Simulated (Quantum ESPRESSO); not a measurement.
# Projected density-of-states run of Ta (part 2 of 2)

Ta (Im-3m, 1 atom in the cell); Kohn-Sham DFT of a periodic cell, PBEsol with D3(BJ) two-body, PseudoDojo 0.4.1 SR LDA stringent, no spin polarisation (Quantum ESPRESSO 7.5); cutoff 1795.95 eV, 11×11×11 k-mesh, fermi-dirac of 0.025 eV. The structure derives from an entry of the Crystallography Open Database. The geometry was changed: volume scaled by 0.92.

Geometry of the input (Å; fractional positions):
```
1.6060  1.6060  1.6060
-1.6060  1.6060  1.6060
-1.6060  -1.6060  1.6060
Ta 0.0000  0.0000  0.0000
```

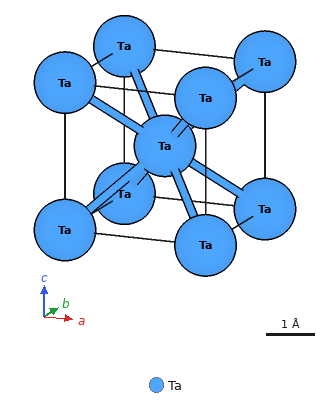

**Figure 1.** The structure (ball-and-stick view of the cell 2 times as large as that of the calculation, set on its symmetry axes, seen slightly off an axis).

What the program printed, continued
```
          k =-0.0909-0.1818 0.4545 (  2857 PWs)   bands (ev):

   -41.2864  -8.1900  -7.5671  -7.2819   6.7765   6.7785   6.7904   6.8066
     6.8135   6.8144   6.8375  21.4105  24.4920  25.3633  28.1064  30.7451
    31.5057  39.8168  43.6378  46.1709  46.7976

          k =-0.0909-0.2727 0.5455 (  2864 PWs)   bands (ev):

   -41.2536  -8.4358  -7.6924  -7.2827   6.7700   6.7749   6.7795   6.8143
     6.8191   6.8281   6.8340  21.7532  24.4718  25.3142  28.6008  31.4065
    33.6106  38.7847  41.4966  43.7714  47.4517

          k =-0.0909 0.6364-0.3636 (  2878 PWs)   bands (ev):

   -41.2414  -8.5261  -7.7390  -7.2820   6.7680   6.7731   6.7741   6.8189
     6.8208   6.8326   6.8341  21.7206  24.5124  25.5301  28.4787  32.1949
    34.9334  37.7703  40.6861  42.6156  47.2552

          k =-0.1818 0.1818 0.1818 (  2869 PWs)   bands (ev):

   -41.3606  -7.7827  -7.1874  -7.1874   6.7682   6.7797   6.7797   6.7972
     6.8179   6.8179   6.8624  19.4393  25.0856  25.0856  29.1639  29.6706
    29.6706  41.8830  43.4174  43.4174  47.9418

          k =-0.1818-0.1818 0.5455 (  2868 PWs)   bands (ev):

   -41.2528  -8.3298  -7.7780  -7.3164   6.7715   6.7803   6.7817   6.8109
     6.8174   6.8259   6.8301  22.3434  23.8323  25.3971  28.6066  30.7232
    33.7415  38.8795  43.0281  43.7564  46.7566

          k =-0.1818 0.7273-0.3636 (  2865 PWs)   bands (ev):

   -41.2328  -8.3841  -7.9421  -7.3238   6.7703   6.7747   6.7775   6.8155
     6.8203   6.8258   6.8345  22.6456  24.0509  24.8844  29.1441  31.1982
    36.1710  36.9823  41.1050  43.9089  47.0736

          k =-0.2727 0.2727 0.1818 (  2877 PWs)   bands (ev):

   -41.3206  -8.1059  -7.3532  -7.2030   6.7743   6.7820   6.7894   6.7911
     6.8160   6.8190   6.8510  20.7595  24.4352  24.6320  29.7058  30.2420
    31.2355  41.6287  42.5823  43.8347  44.9741

          k =-0.2727 0.7273-0.2727 (  2865 PWs)   bands (ev):

   -41.2250  -8.2038  -8.2038  -7.3322   6.7722   6.7748   6.7748   6.8191
     6.8191   6.8212   6.8370  23.4578  23.9866  23.9866  30.4466  30.4466
    35.7374  38.8992  38.8992  46.2504  47.0318

          k =-0.3636 0.3636 0.1818 (  2867 PWs)   bands (ev):

   -41.2836  -8.3606  -7.5368  -7.2174   6.7719   6.7748   6.7885   6.8016
     6.8215   6.8218   6.8445  21.5678  23.9789  25.1411  30.0309  30.7017
    33.4902  39.6274  39.8645  43.6993  46.4436

          k =-0.3636 0.2727 0.2727 (  2858 PWs)   bands (ev):

   -41.2881  -8.2906  -7.4875  -7.2989   6.7731   6.7820   6.7896   6.7962
     6.8204   6.8217   6.8405  22.0362  24.0772  24.2647  30.0262  30.6962
    33.5883  39.8639  41.8588  41.9620  44.8932

          k = 0.5455-0.5455 0.1818 (  2871 PWs)   bands (ev):

   -41.2616  -8.4987  -7.6545  -7.2261   6.7689   6.7732   6.7788   6.8129
     6.8213   6.8294   6.8420  21.6280  23.7466  26.4096  30.1866  31.0108
    35.2227  37.3671  38.7419  42.9026  49.2614

          k = 0.5455-0.6364 0.2727 (  2869 PWs)   bands (ev):

   -41.2632  -8.3631  -7.6932  -7.3378   6.7707   6.7818   6.7863   6.8048
     6.8204   6.8257   6.8343  22.5308  23.8785  25.0329  30.3434  30.9857
    35.7063  36.9840  40.2603  41.8071  47.1192

          k = 0.4545-0.5455 0.2727 (  2867 PWs)   bands (ev):

   -41.2540  -8.3681  -7.7953  -7.3488   6.7741   6.7784   6.7813   6.8151
     6.8152   6.8283   6.8321  22.5105  23.8156  25.7814  30.4490  31.1086
    35.5858  36.7491  39.6024  41.8256  49.1793

          k = 0.4545-0.6364 0.3636 (  2870 PWs)   bands (ev):

   -41.2511  -8.2289  -7.9364  -7.3995   6.7759   6.7825   6.7853   6.8095
     6.8160   6.8266   6.8273  22.9803  24.2882  24.9450  30.7003  31.0053
    34.8468  37.6847  39.6990  41.6341  48.2266

          k = 0.0000 0.0000 0.3636 (  2871 PWs)   bands (ev):

   -41.3356  -7.6664  -7.3935  -7.3935   6.7774   6.7873   6.7873   6.7947
     6.8129   6.8129   6.8431  20.1245  26.1315  26.3514  26.3514  27.8143
    31.2568  41.7798  44.9082  45.2573  45.2573

          k = 0.0000-0.0909 0.4545 (  2859 PWs)   bands (ev):

   -41.2930  -7.9690  -7.5386  -7.4449   6.7823   6.7845   6.7967   6.8028
     6.8069   6.8117   6.8283  21.3124  24.7759  26.1213  27.1240  29.2929
    31.2836  40.4864  45.5596  46.7123  46.9287

          k = 0.0000-0.1818 0.5455 (  2862 PWs)   bands (ev):

   -41.2536  -8.2867  -7.6691  -7.4376   6.7739   6.7813   6.7843   6.8131
     6.8151   6.8231   6.8242  22.0109  24.2445  25.6903  27.8504  31.5287
    31.5609  39.9383  43.6529  44.7472  47.2243

          k = 0.0000-0.2727 0.6364 (  2865 PWs)   bands (ev):

   -41.2301  -8.4740  -7.7453  -7.4285   6.7696   6.7740   6.7767   6.8178
     6.8211   6.8245   6.8339  21.9807  24.6018  25.4328  27.6421  33.1085
    33.5876  38.5414  42.1660  42.4062  47.0690

          k =-0.0909-0.0909 0.5455 (  2860 PWs)   bands (ev):

   -41.2536  -8.1643  -7.7140  -7.5117   6.7758   6.7875   6.7879   6.8093
     6.8121   6.8190   6.8210  22.2649  23.8203  26.3080  27.6335  30.4044
    31.5965  40.4306  44.9417  45.1421  46.8726

          k =-0.0909-0.1818 0.6364 (  2863 PWs)   bands (ev):

   -41.2233  -8.3393  -7.8624  -7.5122   6.7717   6.7758   6.7826   6.8110
     6.8159   6.8256   6.8323  22.5880  23.5722  25.8245  28.2529  31.3382
    33.8204  39.1472  42.4671  44.0179  47.1957

          k =-0.0909 0.7273-0.2727 (  2864 PWs)   bands (ev):

   -41.2120  -8.4069  -7.9174  -7.5083   6.7702   6.7717   6.7790   6.8108
     6.8194   6.8273   6.8377  22.4475  23.8845  25.4387  28.2650  32.5069
    35.6041  37.3108  40.8436  44.3966  47.0704

          k =-0.1818 0.8182-0.2727 (  2857 PWs)   bands (ev):

   -41.2053  -8.2954  -8.0891  -7.5176   6.7688   6.7740   6.7791   6.8065
     6.8214   6.8265   6.8395  23.0572  23.2157  25.0877  29.8150  31.1664
    36.3702  37.2435  40.1010  45.9469  47.3139

          k = 0.6364-0.6364 0.3636 (  2866 PWs)   bands (ev):

   -41.2668  -8.3158  -7.5295  -7.5295   6.7713   6.7918   6.7918   6.7942
     6.8231   6.8231   6.8283  23.4664  23.8930  23.8930  30.7897  30.7897
    35.9632  37.0132  40.8310  40.8310  46.0546

          k = 0.5455-0.5455 0.3636 (  2878 PWs)   bands (ev):

   -41.2541  -8.2249  -7.7768  -7.5544   6.7770   6.7874   6.7898   6.8067
     6.8179   6.8208   6.8235  23.5327  23.8396  24.9326  30.9163  31.1291
    34.6699  37.6163  40.1128  40.4629  48.3147

          k = 0.4545-0.5455 0.4545 (  2871 PWs)   bands (ev):

   -41.2507  -7.9808  -7.9808  -7.6576   6.7868   6.7868   6.7905   6.8121
     6.8121   6.8144   6.8196  23.7422  24.5163  24.5163  31.1499  31.1499
    33.6715  39.0593  39.0593  40.3388  50.0865

          k = 0.0000 0.0000 0.5455 (  2871 PWs)   bands (ev):

   -41.2539  -8.0004  -7.6900  -7.6900   6.7779   6.7972   6.7972   6.8012
     6.8031   6.8170   6.8170  22.2283  23.8542  27.2415  27.2415  29.5133
    30.9873  41.1112  45.5813  45.5813  47.4910

          k = 0.0000-0.0909 0.6364 (  2852 PWs)   bands (ev):

   -41.2177  -8.1923  -7.8258  -7.7393   6.7737   6.7805   6.7894   6.7988
     6.8150   6.8266   6.8283  22.6238  23.0712  27.4297  27.8419  31.2186
    31.4677  41.2847  43.0646  43.9439  48.0727

          k = 0.0000-0.1818 0.7273 (  2849 PWs)   bands (ev):

   -41.1961  -8.3445  -7.9052  -7.7252   6.7688   6.7732   6.7823   6.7988
     6.8222   6.8326   6.8376  22.3159  23.0890  27.3150  27.7284  33.2485
    33.7438  38.3759  40.5975  45.1204  47.7152

          k =-0.0909-0.0909 0.7273 (  2859 PWs)   bands (ev):

   -41.1902  -8.2521  -8.0000  -7.7766   6.7685   6.7739   6.7848   6.7932
     6.8244   6.8328   6.8378  22.4318  22.6170  27.2780  29.3281  31.5132
    33.7572  39.1447  40.6942  45.0928  48.5633

          k =-0.0909 0.8182-0.1818 (  2849 PWs)   bands (ev):

   -41.1799  -8.2743  -8.0828  -7.7706   6.7634   6.7761   6.7805   6.7920
     6.8287   6.8341   6.8424  22.2388  22.5363  27.0819  29.8966  32.3304
    36.1205  36.8417  38.9093  46.7163  48.0344

          k = 0.0000 0.0000 0.7273 (  2847 PWs)   bands (ev):

   -41.1846  -8.1434  -7.9664  -7.9664   6.7693   6.7740   6.7874   6.7874
     6.8269   6.8353   6.8353  22.2124  22.3925  29.1491  29.1491  31.4714
    31.7175  40.8356  40.8356  44.0420  49.4188

          k = 0.0000-0.0909 0.8182 (  2839 PWs)   bands (ev):

   -41.1648  -8.2232  -8.0485  -7.9873   6.7590   6.7763   6.7824   6.7852
     6.8345   6.8406   6.8420  21.8031  22.0076  29.6923  29.6935  32.9669
    33.8806  37.7994  38.5736  45.3021  49.0445

          k =-0.0909 0.9091-0.0909 (  2835 PWs)   bands (ev):

   -41.1553  -8.1711  -8.1711  -8.0006   6.7546   6.7795   6.7795   6.7828
     6.8403   6.8403   6.8455  21.6638  21.6638  29.6617  32.1058  32.1058
    36.2809  36.2809  36.4915  44.8591  49.6333

          k = 0.0000 0.0000 0.9091 (  2824 PWs)   bands (ev):

   -41.1461  -8.1565  -8.1321  -8.1321   6.7504   6.7787   6.7808   6.7808
     6.8441   6.8453   6.8453  21.3623  21.4230  32.0148  32.0148  32.9625
    34.2928  36.2984  36.2984  43.3994  50.0130

     the Fermi energy is    25.5803 ev

!    total energy              =    -648.91659104 Ry
     estimated scf accuracy    <          6.1E-11 Ry
     smearing contrib. (-TS)   =      -0.00005020 Ry
     internal energy E=F+TS    =    -648.91654084 Ry

     The total energy is F=E-TS. E is the sum of the following terms:
     one-electron contribution =    -293.08119189 Ry
     hartree contribution      =     185.79704660 Ry
     xc contribution           =    -104.49656889 Ry
     ewald contribution        =    -437.07763566 Ry
     DFT-D3 Dispersion         =      -0.05819100 Ry

     convergence has been achieved in   8 iterations

     Forces acting on atoms (cartesian axes, Ry/au):

     atom    1 type  1   force =     0.00000000    0.00000000    0.00000000

     Total force =     0.000000     Total SCF correction =     0.000000

     Computing stress (Cartesian axis) and pressure

          total   stress  (Ry/bohr**3)                   (kbar)     P=       75.59
   0.00051388   0.00000000  -0.00000000           75.59        0.00       -0.00
   0.00000000   0.00051388   0.00000000            0.00       75.59        0.00
  -0.00000000   0.00000000   0.00051388           -0.00        0.00       75.59

=------------------------------------------------------------------------------=
   JOB DONE.
=------------------------------------------------------------------------------=
```

File nscf.out
```
This program is part of the open-source Quantum ESPRESSO suite
     for quantum simulation of materials; please cite
         "P. Giannozzi et al., J. Phys.:Condens. Matter 21 395502 (2009);
         "P. Giannozzi et al., J. Phys.:Condens. Matter 29 465901 (2017);
         "P. Giannozzi et al., J. Chem. Phys. 152 154105 (2020);
          URL
     in publications or presentations arising from this work. More details at

     IMPORTANT: XC functional enforced from input :
     Exchange-correlation= PBESOL
                           (   1   4  10   8   0   0   0)
     Any further DFT definition will be discarded
     Please, verify this is what you really want

     Atomic positions and unit cell read from directory:
     ./tmp/pwscf.save/

     [opt_tetra]  Optimized tetrahedron method is used.

     G-vector sticks info
     --------------------
     sticks:   dense  smooth     PW     G-vecs:    dense   smooth      PW
     Sum        1105    1105    321                22879    22879    3589

     Using Slab Decomposition

     bravais-lattice index     =            3
     lattice parameter (alat)  =       6.0699  a.u.
     unit-cell volume          =     111.8167 (a.u.)^3
     number of atoms/cell      =            1
     number of atomic types    =            1
     number of electrons       =        27.00
     number of Kohn-Sham states=           21
     kinetic-energy cutoff     =     132.0000  Ry
     charge density cutoff     =     528.0000  Ry
     Exchange-correlation= PBESOL
                           (   1   4  10   8   0   0   0)

     celldm(1)=   6.069863  celldm(2)=   0.000000  celldm(3)=   0.000000
     celldm(4)=   0.000000  celldm(5)=   0.000000  celldm(6)=   0.000000

     crystal axes: (cart. coord. in units of alat)
               a(1) = (   0.500000   0.500000   0.500000 )
               a(2) = (  -0.500000   0.500000   0.500000 )
               a(3) = (  -0.500000  -0.500000   0.500000 )

     reciprocal axes: (cart. coord. in units 2 pi/alat)
               b(1) = (  1.000000 -0.000000  1.000000 )
               b(2) = ( -1.000000  1.000000 -0.000000 )
               b(3) = (  0.000000 -1.000000  1.000000 )

     PseudoPot. # 1 for Ta read from file:
     Ta.upf
     Pseudo is Norm-conserving + core correction, Zval = 27.0
     Generated using ONCVPSP code by D. R. Hamann
     Using radial grid of 1432 points,  8 beta functions with:
                l(1) =   0
                l(2) =   0
                l(3) =   1
                l(4) =   1
                l(5) =   2
                l(6) =   2
                l(7) =   3
                l(8) =   3

     atomic species   valence    mass     pseudopotential
     Ta               27.00   180.94790     Ta( 1.00)

     48 Sym. Ops., with inversion, found

   Cartesian axes

     site n.     atom                  positions (alat units)
         1        Ta     tau(   1) = (   0.0000000   0.0000000   0.0000000  )

     --------------------------------------------
     DFT-D3 Dispersion Correction (no 3-body):
     --------------------------------------------
       Reference C6 values for interpolation:

         atom   Coordination number   C6
         Ta         0.000          2327.65
         Ta         1.946          1319.50
         Ta         2.899           917.54

       Values used:

         atom   Coordination number  R0_AB[au]  C6      C8
         Ta        13.130            3.872    917.54 163439.10

         Molecular C6 ( Ry / a.u.^6 ) =       917.54

     number of k points=   165 (tetrahedron method)

     Number of k-points >= 100: set verbosity='high' to print them.

     Dense  grid:    22879 G-vectors     FFT dimensions: (  40,  40,  40)

     The potential is recalculated from file :
     ./tmp/pwscf.save/charge-density

     Starting wfcs are   17 randomized atomic wfcs +    4 random wfcs

     Band Structure Calculation
     Davidson diagonalization with overlap

     ethr =  3.70E-11,  avg # of iterations = 21.5

     End of band structure calculation

     Number of k-points >= 100: set verbosity='high' to print the bands.

     the Fermi energy is    25.5663 ev
     (compare with:    25.5803 eV, computed in scf)

=------------------------------------------------------------------------------=
   JOB DONE.
=------------------------------------------------------------------------------=
```

File projwfc.out
```
This program is part of the open-source Quantum ESPRESSO suite
     for quantum simulation of materials; please cite
         "P. Giannozzi et al., J. Phys.:Condens. Matter 21 395502 (2009);
         "P. Giannozzi et al., J. Phys.:Condens. Matter 29 465901 (2017);
         "P. Giannozzi et al., J. Chem. Phys. 152 154105 (2020);
          URL
     in publications or presentations arising from this work. More details at

     ./tmp/pwscf.save/

     IMPORTANT: XC functional enforced from input :
     Exchange-correlation= PBESOL
                           (   1   4  10   8   0   0   0)
     Any further DFT definition will be discarded
     Please, verify this is what you really want

     G-vector sticks info
     --------------------
     sticks:   dense  smooth     PW     G-vecs:    dense   smooth      PW
     Sum        1105    1105    321                22879    22879    3589

     Using Slab Decomposition

     Optimized tetrahedron method (read from file)
     [opt_tetra]  Optimized tetrahedron method is used.

     Calling projwave ....

  Problem Sizes
  natomwfc =           17
  nbnd     =           21
  nkstot   =          165
  npwx     =         2899
  nkb      =           32

     Atomic states used for projection
     (read from pseudopotential files):

     state #   1: atom   1 (Ta ), wfc  1 (l=3 m= 1)
     state #   2: atom   1 (Ta ), wfc  1 (l=3 m= 2)
     state #   3: atom   1 (Ta ), wfc  1 (l=3 m= 3)
     state #   4: atom   1 (Ta ), wfc  1 (l=3 m= 4)
     state #   5: atom   1 (Ta ), wfc  1 (l=3 m= 5)
     state #   6: atom   1 (Ta ), wfc  1 (l=3 m= 6)
     state #   7: atom   1 (Ta ), wfc  1 (l=3 m= 7)
     state #   8: atom   1 (Ta ), wfc  2 (l=0 m= 1)
     state #   9: atom   1 (Ta ), wfc  3 (l=1 m= 1)
     state #  10: atom   1 (Ta ), wfc  3 (l=1 m= 2)
     state #  11: atom   1 (Ta ), wfc  3 (l=1 m= 3)
     state #  12: atom   1 (Ta ), wfc  4 (l=2 m= 1)
     state #  13: atom   1 (Ta ), wfc  4 (l=2 m= 2)
     state #  14: atom   1 (Ta ), wfc  4 (l=2 m= 3)
     state #  15: atom   1 (Ta ), wfc  4 (l=2 m= 4)
     state #  16: atom   1 (Ta ), wfc  4 (l=2 m= 5)
     state #  17: atom   1 (Ta ), wfc  5 (l=0 m= 1)

[... projections at each k point ...]
Lowdin Charges:

     Atom #   1: total charge =  26.9319, s =  2.7631,
     Atom #   1: total charge =  26.9319, p =  5.9744, pz=  1.9915, px=  1.9915, py=  1.9915,
     Atom #   1: total charge =  26.9319, d =  4.1963, dz2=  0.7743, dxz=  0.8826, dyz=  0.8826, dx2-y2=  0.7743, dxy=  0.8826,
     Atom #   1: total charge =  26.9319, f = 13.9981, fz3=  1.9997, fxz2=  1.9998, fyz2=  1.9998, fzx2-zy2=  1.9998, fxyz=  1.9994, fx3-3xy2=  1.9998, f3yx2-y3=  1.9998,
     Spilling Parameter:   0.0025

=------------------------------------------------------------------------------=
   JOB DONE.
=------------------------------------------------------------------------------=
```

Results in brief

| quantity | value |
| --- | --- |
| outcome | converged |
| space group (tolerance 0.01 Å) | Im-3m (229) |
| electrons treated | 27 |
| free energy | −8828.9600 eV |
| Fermi energy | 25.580 eV |
| gap on the k-point mesh | none (metallic) |
| pressure | 7.56 GPa |
| largest force (length of the vector) | under 0.001 eV/Å |
| hardware | 1 thread of Arm Neoverse V1, 24 GiB of memory available, shared host |
| wall time | 2 min |
| peak memory | 0.19 GiB |

Remarks

Also noted for this run: potentials made for another functional. Points of doubt noted for this run: potentials made for another functional. Spin–orbit coupling is left out, which matters for Ta. The cell is under a pressure of 7.6 GPa at this level, so it is not at its volume of zero pressure.
